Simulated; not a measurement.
## Ir4O: geometry relaxation (part 2 of 2)

Ir4O (slab, 5 atoms in the cell); DFT r2SCAN, scalar-relativistic, plane waves, PAW, no spin polarisation; cutoff 500 eV, 11×11×1 k-mesh, Gaussian smearing of 0.1 eV. The structure derives from an entry of the Crystallography Open Database. The input holds or restrains some coordinates. It belongs to a series of runs on one base structure; here: O put at a bridge Ir-Ir site.

Geometry of the input (Å; fractional positions):
```
2.7183  0.0000  0.0000
0.0000  2.7183  0.0000
0.0000  0.0000  24.7663
Ir 0.5000  0.5000  0.3432
Ir 0.0000  0.0000  0.4208
Ir 0.5000  0.5000  0.4989
Ir 0.0000  0.0000  0.5726
O  0.0000  0.5000  0.6364
```

What the program printed, continued
```
SCF iter   1: F=—  HF=-48359.533420 eV  |F-HF|=—  |Δ(HF+E_count)|=         —  Δρ=1.96e-5  dr2=1.11e-6  dr2_τ=7.17e-8  ethr=1.50e-9  p=-0.076 e·Å  D=-7.55e-2 V/Å  ΔV_dip=1.87 eV  dr2_dipole=1.52e-9  V_vac-E_F(+/−)=7.54/5.67 eV  ⟨swp⟩=1.0  Hψ=4104  notcnv=0
efield: sawtooth ramp at fractional position 0.9698 (handed on by an earlier solve), width 0.0400; the density the first Hamiltonian is built on has a dipole p = -0.076 e·Å; the dipole correction subtracts the counter field D = -7.55e-2 V/Å, which shifts the + side's vacuum level by +1.87 eV against the − side's; the planar-averaged density in the ramp window peaks in size at 1.5e-5 e/Å³
preconditioner: auto → LDOS  [metal: Δε(μ)=0.011 eV  Ē_g=7.748 eV  σ=0.100 eV  W_gap=0.06  n_scr=30 (ndim 8)  ℏωp=17.8 eV  f_vac=0.596  D(μ)=4.77/eV (n_scr^D=16)  β→1.0]
SCF iter   2: F=—  HF=-48359.533421 eV  |F-HF|=—  |Δ(HF+E_count)|=   6.07e-7  Δρ=1.19e-5  dr2=4.66e-7  dr2_τ=2.88e-8  ethr=1.50e-9  p=-0.076 e·Å  D=-7.56e-2 V/Å  ΔV_dip=1.87 eV  dr2_dipole=1.14e-8  V_vac-E_F(+/−)=7.54/5.67 eV  ⟨swp⟩=2.0  Hψ=2299  notcnv=0
SCF iter   3: F=—  HF=-48359.533421 eV  |F-HF|=—  |Δ(HF+E_count)|=   5.95e-8  Δρ=6.04e-6  dr2=1.37e-7  dr2_τ=9.58e-9  ethr=6.30e-10  p=-0.076 e·Å  D=-7.55e-2 V/Å  ΔV_dip=1.87 eV  dr2_dipole=4.34e-11  V_vac-E_F(+/−)=7.54/5.67 eV  ⟨swp⟩=2.0  Hψ=2366  notcnv=0
SCF iter   4: F=-48359.533421 eV  HF=-48359.533421 eV  |F-HF|=5.12e-9  |Δ(HF+E_count)|=   3.98e-9  Δρ=2.52e-6  dr2=1.89e-8  dr2_τ=8.42e-10  ethr=1.35e-10  p=-0.076 e·Å  D=-7.55e-2 V/Å  ΔV_dip=1.87 eV  dr2_dipole=4.68e-11  V_vac-E_F(+/−)=7.54/5.67 eV  ⟨swp⟩=14.4  Hψ=13318  notcnv=0
SCF 5 converged in 4 iterations: F = -48359.533421 eV  dr2 = 1.89e-8
relax step   5: F+E_penalty+E_count = -48359.53342086 eV  Δ(F+E_penalty+E_count) = -8.090e-7 eV  max|allowed force component| = 1.747e-2 eV/Å  Δτ_max = 0.0000 Å  (4 SCF iters, accepted)
iter 1 solved again at ethr=2.53e-11 eV; its pass at ethr=3.10e-3 eV (dr2=1.87e-8 eV) is discarded
SCF iter   1: F=—  HF=-48359.533421 eV  |F-HF|=—  |Δ(HF+E_count)|=         —  Δρ=2.52e-6  dr2=1.89e-8  dr2_τ=8.42e-10  ethr=2.53e-11  p=-0.076 e·Å  D=-7.55e-2 V/Å  ΔV_dip=1.87 eV  dr2_dipole=4.68e-11  V_vac-E_F(+/−)=7.54/5.67 eV  ⟨swp⟩=1.0  Hψ=5125  notcnv=0
efield: sawtooth ramp at fractional position 0.9698 (kept from the solve that this one continues, or follows in the run), width 0.0400; the density the first Hamiltonian is built on has a dipole p = -0.076 e·Å; the dipole correction subtracts the counter field D = -7.55e-2 V/Å, which shifts the + side's vacuum level by +1.87 eV against the − side's; the planar-averaged density in the ramp window peaks in size at 1.5e-5 e/Å³
SCF iter   2: F=-48359.533421 eV  HF=-48359.533421 eV  |F-HF|=2.06e-9  |Δ(HF+E_count)|=   1.47e-8  Δρ=1.79e-6  dr2=9.22e-9  dr2_τ=9.45e-10  ethr=2.53e-11  p=-0.076 e·Å  D=-7.55e-2 V/Å  ΔV_dip=1.87 eV  dr2_dipole=8.96e-11  V_vac-E_F(+/−)=7.54/5.67 eV  ⟨swp⟩=12.8  Hψ=13058  notcnv=0
SCF 6 converged in 2 iterations: F = -48359.533421 eV  dr2 = 9.22e-9
```

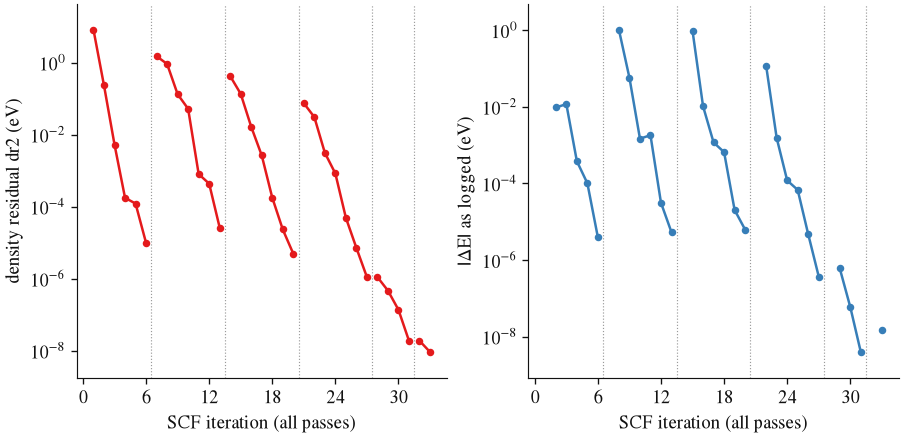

**Figure 1.** Convergence of the self-consistent field: density residual dr2 and size of the energy change against the SCF iteration. Dotted lines part the SCF passes that the log prints in full.

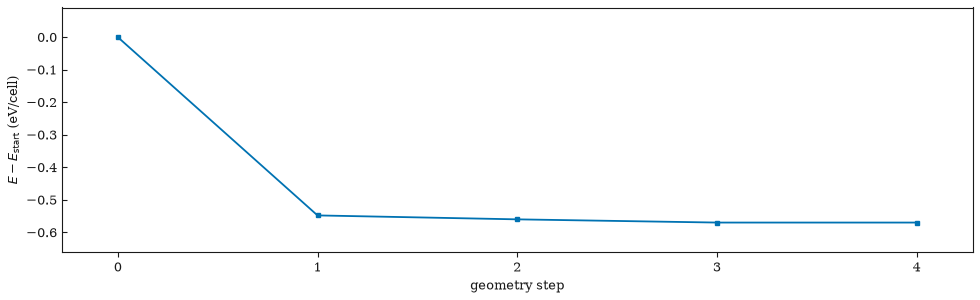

**Figure 2.** Progress of the restrained relaxation, step by step (the first geometry is step 0 here and step 1 in the log).

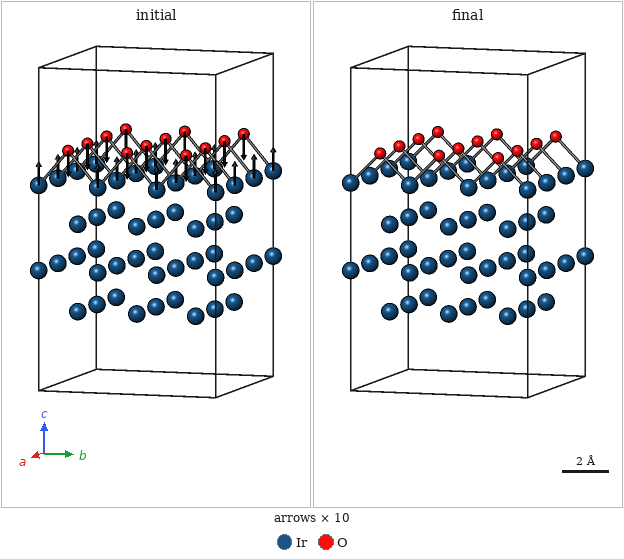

**Figure 3.** Before (left) and after (right) the restrained relaxation, at one scale (ball-and-stick view of the 3 × 3 repeat of the cell, with the vacuum cut short, seen slightly off an axis). The black arrows give the displacements, magnified 10 times. Over 4 geometry steps the energy falls by 0.570 eV per cell of the calculation. The largest force component left free by the constraints goes from 5 to 0.017 eV/Å. The atom that moves furthest is O5 (0.12 Å). By element the largest moves are O 0.12 Å, Ir 0.11 Å. The lattice vectors keep their values. Among the contacts that change: Ir4–O5 2.084 → 1.918 Å. Among the angles that change: O5–Ir4–O5 81.4° → 90.2°, Ir4–O5–Ir4 81.4° → 90.2°. (Atoms are counted from 1 in the order of the input.)

```
WARN: The output density's exchange-correlation potential varies sharply where the density is thin. Do not read a vacuum level from v_tot or v_xc, or from such a field of the output density. On a cell that repeats whose density bears no net charge and no dipole along the vacuum's axis use v_es (v_loc + v_h of the components); under efield.dipole_correction with no amplitude use v_es + v_field, which holds any external_charges[].barrier, or the levels of the report's work_function block, which leave it out; under a non-zero efield.amplitude the vacuum is tilted and has no level; on a cell that repeats and bears such a dipole with no correction it is tilted too, and efield.dipole_correction with no amplitude gives each side of its ramp a level where efield: is served; in a cell that repeats whose density bears a net charge (total_charge, or a fill off its count) it is curved and has none; of a slab under crystal.periodic whose density bears no net charge use v_es, which has a level on each side, short of where the two are joined; of another it falls or rises all the way out and has none; of a slab beside external_charges read slab_vacuum_level instead, which it has where they leave it neutral. The grid or the basis barely resolves most such structure, and the values can differ between equally converged runs; as a rule a tighter scf.convergence.dr2_threshold does not remove it. Where the density itself ripples (under the LDA too) a higher basis.ecutwfc lessens it. The files hold the spikes' plane waves up to the density's cutoff. Files: v_tot_of_output_density and the like, and their columns of v_z.tsv (output.write_potential); v_xc_of_output_density and the like, and their columns of v_comp_z.tsv (output.write_potential_components). Measured: with its Gaussian average of σ = 0.25 Å subtracted twice, the exchange-correlation potential is over 0.1 eV at 6350 of the grid points where the equally averaged density (valence and model cores) is under 1e-3 e/Å³, and 0.535 eV at the most among them, at an averaged density of 4.7e-9 e/Å³. The input density's (outcome.potential() and, of a run that writes arrays, v_tot and v_xc) is over 0.1 eV, so measured, at 73 points of its own thin density, 0.229 eV at the most. See output.write_potential in the manual, Limitations
SCF converged after 2 iterations
Free energy (F): -48359.533421 eV
Harris-Foulkes:  -48359.533421 eV  (|F-HF|=2.06e-9)
Internal energy: -48359.509578 eV  (E = F + TS)
E sigma→0 (E₀):  -48359.521499 eV
Entropy (-TS):   -0.023843 eV (-4.769 meV/atom)
Fermi energy:    3.833113 eV
Dipole field:    D = -0.075527 V/Å  (p = -0.076382 e·Å, saw-weighted, corrected)
Work function:   Φ+ = 7.5420 eV   Φ− = 5.6715 eV
Levels:          The Fermi level and band energies are counted from a zero that moves with the ramp; work functions are not
--- Per-component energies (eV) ---
  E_band       = -1900.226024
  E_kinetic    = 2661.116792
  E_local      = -126808.491727  (includes V_loc(G=0)·N_el)
  E_nonlocal   = 344.465631
  E_hartree    = 62121.127275
  E_xc         = -1090.036300
  E_vxc        = -1432.837787  (∫ρ·V_xc dr)
  E_paw        = -37157.661703  (= ΣΔE_a)
  E_vpaw       = -994.224151  (= ΣTr[D̂ρ^β])
  E_aug_tail   = 0.000985  (compensation charges beyond the density's cutoff)
  E_vtau       = 89.685514  (kinetic-family band-sum trace: ∫τ·v_τ [+ j·A + Jᵃ·Aᵃ] dr)
  E_efield     = 0.002884  (sawtooth field / dipole correction)
  E_vefield    = -2.204956  (∫n·V_field dr)
  E_ewald      = 51571.266100
  E_core_change = -1.299515  (= ΣΔE_core)
  E_smearing   = -0.023843  (= −TS)
  E_closure    = 0.000000  (closes the sum)
  Σ components = -48359.533421   (vs F -48359.533421, Δ=0.00e0)
--- Forces (eV/Å), atoms counted from 1 ---
  atom   1  Ir     0.00000000     0.00000000     1.21577977
  atom   2  Ir     0.00000000     0.00000000    -1.22781035
  atom   3  Ir     0.00000000     0.00000000     0.00321275
  atom   4  Ir     0.00000000     0.00000000    -0.00856267
  atom   5  O      0.00000000     0.00000000     0.01745227
  max |Σ_I F_I| component: 7.18e-5 eV/Å
--- Band table (eV; the first three rows and the last of 36) ---
  k-point 0: bands = ["-91.4985", "-91.0753", "-91.0126", "-90.2215", "-47.9477", "-47.6553", "-47.5056", "-47.3153", "-47.1531", "-47.1495", "-47.1296", "-46.9922", "-46.9881", "-46.3762", "-46.2844", "-46.2812", "-16.7063", "-6.7313", "-4.8059", "-4.2445", "-3.5144", "-3.2667", "-2.7524", "-2.2830", "-1.5520", "-0.4097", "-0.1066", "0.6221", "0.7897", "1.1675", "1.4244", "2.2252", "2.3004", "2.4106", "2.5953", "2.7591", "3.3068", "4.0557", "4.1183", "4.4814", "4.8038", "4.9708", "5.2134", "6.5444", "9.5856"]
  k-point 1: bands = ["-91.4964", "-91.0726", "-91.0114", "-90.2196", "-47.9401", "-47.7008", "-47.4970", "-47.3104", "-47.2146", "-47.1444", "-47.1043", "-47.0228", "-46.9927", "-46.3734", "-46.3182", "-46.2788", "-16.6652", "-6.5155", "-4.6242", "-4.0099", "-3.3986", "-3.0672", "-2.6835", "-2.4095", "-1.4150", "-0.2754", "-0.0293", "0.3550", "0.7385", "0.8520", "1.4470", "1.9756", "2.1879", "2.3187", "2.6919", "3.1483", "3.3387", "3.5632", "3.5730", "4.4727", "4.6706", "5.1954", "5.9076", "6.7814", "9.7670"]
  k-point 2: bands = ["-91.4908", "-91.0652", "-91.0084", "-90.2145", "-47.9209", "-47.8126", "-47.4866", "-47.3197", "-47.2974", "-47.1298", "-47.1073", "-47.0980", "-46.9948", "-46.4095", "-46.3646", "-46.2726", "-16.5627", "-5.9383", "-4.2712", "-3.4531", "-3.0480", "-2.7682", "-2.5359", "-2.1529", "-1.0569", "-0.2338", "0.1587", "0.1955", "0.2350", "0.5800", "1.3981", "1.4156", "1.9993", "2.3671", "2.4060", "2.7433", "2.8052", "3.6490", "4.1982", "4.2169", "4.8699", "5.0003", "6.4303", "8.0159", "10.3005"]
  k-point 35: bands = ["-91.4493", "-91.0153", "-90.9769", "-90.1741", "-48.0890", "-47.7859", "-47.7212", "-47.5850", "-47.5595", "-47.3534", "-47.3265", "-47.2405", "-47.2275", "-46.6594", "-46.6562", "-46.3342", "-15.8796", "-4.0255", "-3.9329", "-3.2193", "-3.1280", "-3.0559", "-2.3907", "-1.8204", "-1.5707", "-1.5029", "-0.2898", "0.5415", "1.2011", "1.8486", "3.0322", "3.3147", "3.6768", "4.2220", "4.3325", "4.7724", "5.2108", "5.3059", "5.5036", "5.8898", "7.3723", "8.8784", "10.3873", "11.7575", "12.4828"]
--- Relaxed structure (5 steps of the walk, 5 accepted, 0 SCFs on fresh bases) ---
  F+E_penalty+E_count = -48359.53342086 eV   max|allowed force component| = 1.747e-2 eV/Å
  atoms:
    - { symbol: Ir, position: [0.5, 0.5, 0.3432076991] }
    - { symbol: Ir, position: [0.0, 0.0, 0.4208176488] }
    - { symbol: Ir, position: [0.5, 0.5, 0.4986072768852317] }
    - { symbol: Ir, position: [0.0, 0.0, 0.5769583437164743] }
    - { symbol: O, position: [0.0, 0.5, 0.6316139935123508] }
```

Trajectory as extended XYZ (Å, eV, eV/Å), 5 frames, from step=1 to step=5
```
5
Lattice="2.7183 0.0000 0.0000 0.0000 2.7183 0.0000 0.0000 0.0000 24.7663" Properties=species:S:1:pos:R:3:forces:R:3 step=1 energy=-48358.96368
Ir    1.3591    1.3591    8.5000    0.0000   0.0000   1.2541
Ir    0.0000    0.0000   10.4221    0.0000   0.0000  -1.5167
Ir    1.3591    1.3591   12.3569    0.0000   0.0000  -0.7813
Ir    0.0000    0.0000   14.1807    0.0000   0.0000   5.0050
O     0.0000    1.3591   15.7607    0.0000   0.0000  -3.9612
5
Lattice="2.7183 0.0000 0.0000 0.0000 2.7183 0.0000 0.0000 0.0000 24.7663" Properties=species:S:1:pos:R:3:forces:R:3 step=2 energy=-48359.51145
Ir    1.3591    1.3591    8.5000    0.0000   0.0000   1.2983
Ir    0.0000    0.0000   10.4221    0.0000   0.0000  -0.7691
Ir    1.3591    1.3591   12.3913    0.0000   0.0000  -0.0400
Ir    0.0000    0.0000   14.3733    0.0000   0.0000  -0.3160
O     0.0000    1.3591   15.7317    0.0000   0.0000  -0.1721
5
Lattice="2.7183 0.0000 0.0000 0.0000 2.7183 0.0000 0.0000 0.0000 24.7663" Properties=species:S:1:pos:R:3:forces:R:3 step=3 energy=-48359.52355
Ir    1.3591    1.3591    8.5000    0.0000   0.0000   1.1640
Ir    0.0000    0.0000   10.4221    0.0000   0.0000  -1.5253
Ir    1.3591    1.3591   12.3235    0.0000   0.0000   0.0408
Ir    0.0000    0.0000   14.2423    0.0000   0.0000   0.0008
O     0.0000    1.3591   15.5859    0.0000   0.0000   0.3198
5
Lattice="2.7183 0.0000 0.0000 0.0000 2.7183 0.0000 0.0000 0.0000 24.7663" Properties=species:S:1:pos:R:3:forces:R:3 step=4 energy=-48359.53342
Ir    1.3591    1.3591    8.5000    0.0000   0.0000   1.2156
Ir    0.0000    0.0000   10.4221    0.0000   0.0000  -1.2279
Ir    1.3591    1.3591   12.3487    0.0000   0.0000   0.0031
Ir    0.0000    0.0000   14.2891    0.0000   0.0000  -0.0083
O     0.0000    1.3591   15.6428    0.0000   0.0000   0.0179
5
Lattice="2.7183 0.0000 0.0000 0.0000 2.7183 0.0000 0.0000 0.0000 24.7663" Properties=species:S:1:pos:R:3:forces:R:3 step=5 energy=-48359.53342
Ir    1.3591    1.3591    8.5000    0.0000   0.0000   1.2157
Ir    0.0000    0.0000   10.4221    0.0000   0.0000  -1.2279
Ir    1.3591    1.3591   12.3487    0.0000   0.0000   0.0032
Ir    0.0000    0.0000   14.2891    0.0000   0.0000  -0.0085
O     0.0000    1.3591   15.6428    0.0000   0.0000   0.0175
```

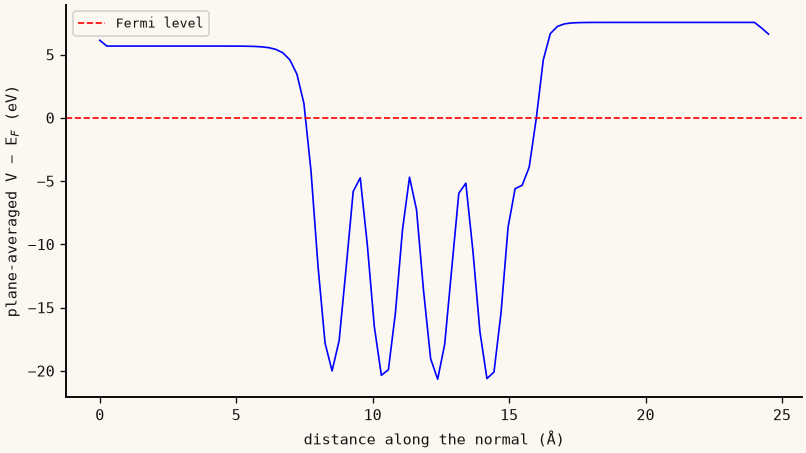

**Figure 4.** Plane average of the electrostatic potential energy of an electron across the cell, from the Fermi level. The vacuum level lies 7.54 eV above the Fermi level on the upper side and 5.67 eV on the lower.

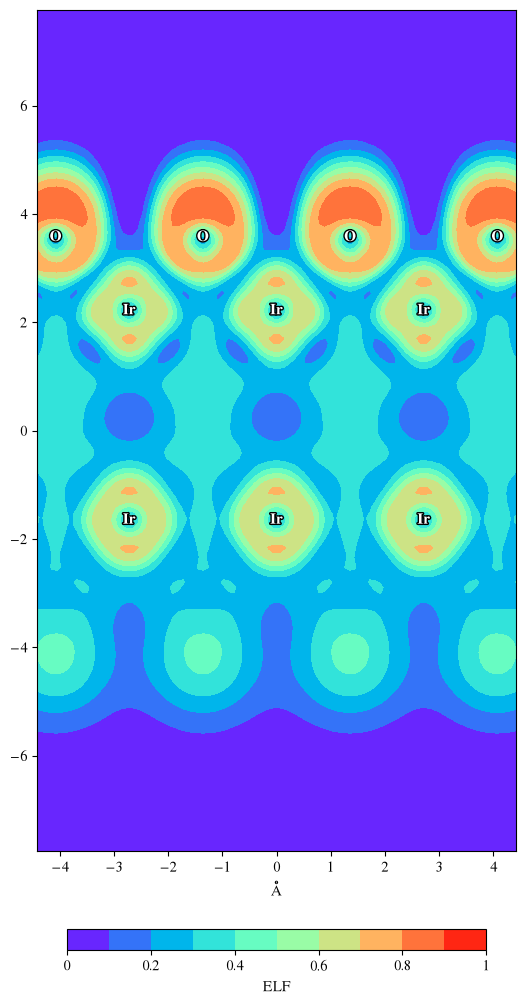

**Figure 5.** ELF on the (100) plane of the calculation cell, a cut from vacuum to vacuum. Ir–O (1.92 Å): the ELF peaks at about 0.80 in the valence shell of O, 0.6 Å from its nucleus, and drops to about 0.25 between the two atoms (a polar contact without a shared pair, in a metal). The strong features right at Ir lie inside the PAW spheres (semicore, d or f shells) and say nothing about bonding. In a PAW calculation such maps are meaningful between the atoms, not at the nuclei.

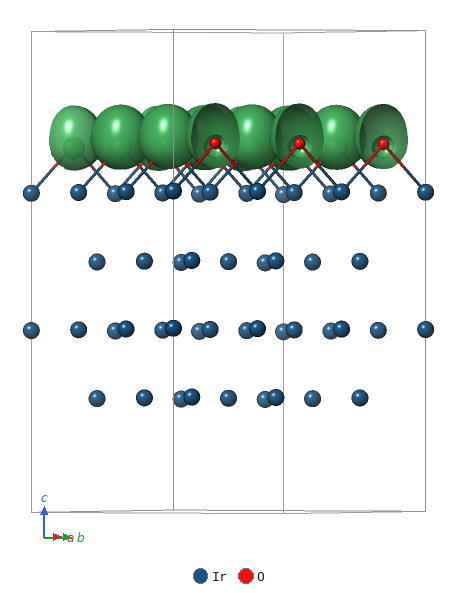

**Figure 6.** Isosurface of the electron localisation function at 0.65 (green), seen at an oblique angle. Only the valence region is drawn (cores and ρ < 0.01 e/Å³ removed). Sticks mark near contacts. Values along some short contacts: Ir–O (1.92 Å): the ELF peaks at about 0.80 in the valence shell of O, 0.6 Å from its nucleus, and drops to about 0.25 between the two atoms (no shared pair; the contact is polar).

Timing: the r2SCAN relaxation behind this (5 atoms in its input) took 3.1 min on 2 threads of Intel Xeon Platinum 8259CL (Skylake/Cascade Lake), with a peak memory of 0.98 GiB. The command was `dft run input.yaml --threads 2 --pin off --max-ram 5120MiB --backend cpu --events-out ev --progress --plain --runs-dir out`. The host was shared with other jobs. The program was a development build.
